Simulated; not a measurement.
The coordinates of a crystal:

```
Sn
1.0
     4.82104    0.00000    0.00000
     0.00000    4.82104    0.00000
     0.00000    0.00000    4.82104
Sn
4
Cartesian
  0.0000 0.0000 0.0000
  0.0000 2.4105 2.4105
  2.4105 0.0000 2.4105
  2.4105 2.4105 0.0000
```

Describe what this structure looks like.

Answer. The element is tin. It belongs to space group Fm-3m (No. 225) and has a face-centred cubic lattice. The arrangement is known as face-centred cubic (Cu type). The cell holds four atoms. Around each Sn lie twelve Sn in a cuboctahedral arrangement at 3.41 Å. The bonds build a three-dimensional framework.

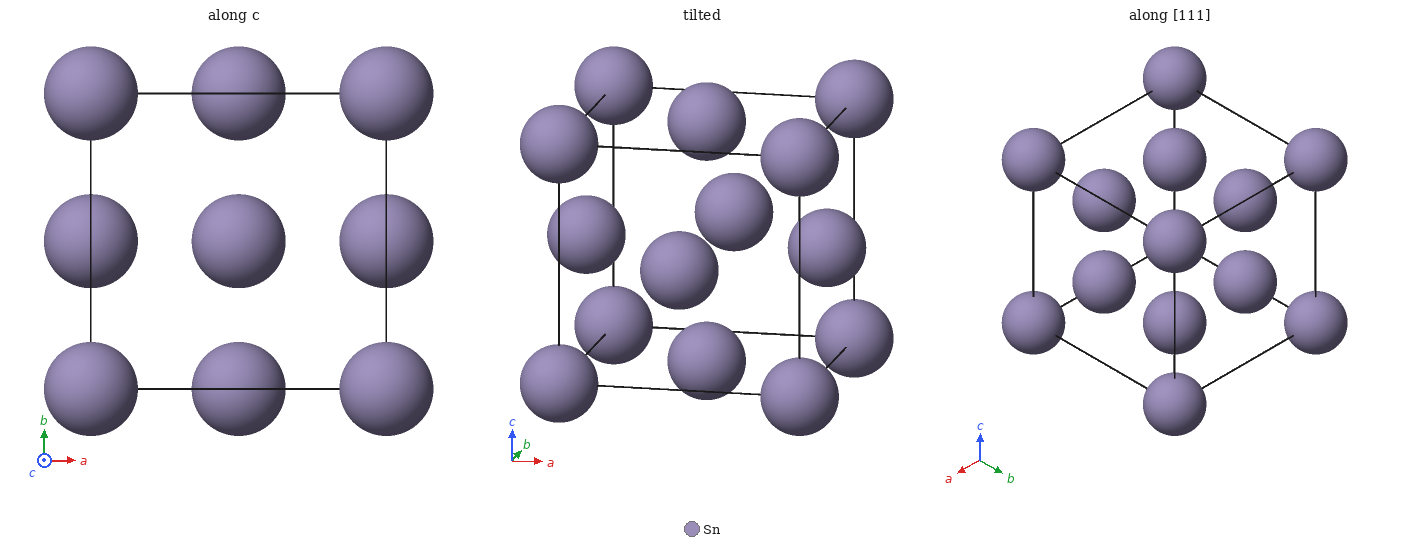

The image is a spheres-only drawing of a crystal, viewed along the c axis, slightly off an axis and along [111]. The outline marks the conventional unit cell.

The model was built from a structure as deposited in the Crystallography Open Database, with elements exchanged, so it need not be a known form of the compound. A relaxation with DFT PBE, scalar-relativistic, plane waves, PAW gave the geometry drawn.

Cost: the PBE cell relaxation behind this needed 13 s (wall time) on one thread of AMD EPYC (Zen 3), with a peak memory of 0.37 GiB. Launch command: `dft run input.yaml --threads 1 --pin off --max-ram 2560MiB --backend cpu --events-out ev --progress --plain --runs-dir out`. The host was shared, so the time is rough. The program was a development build.
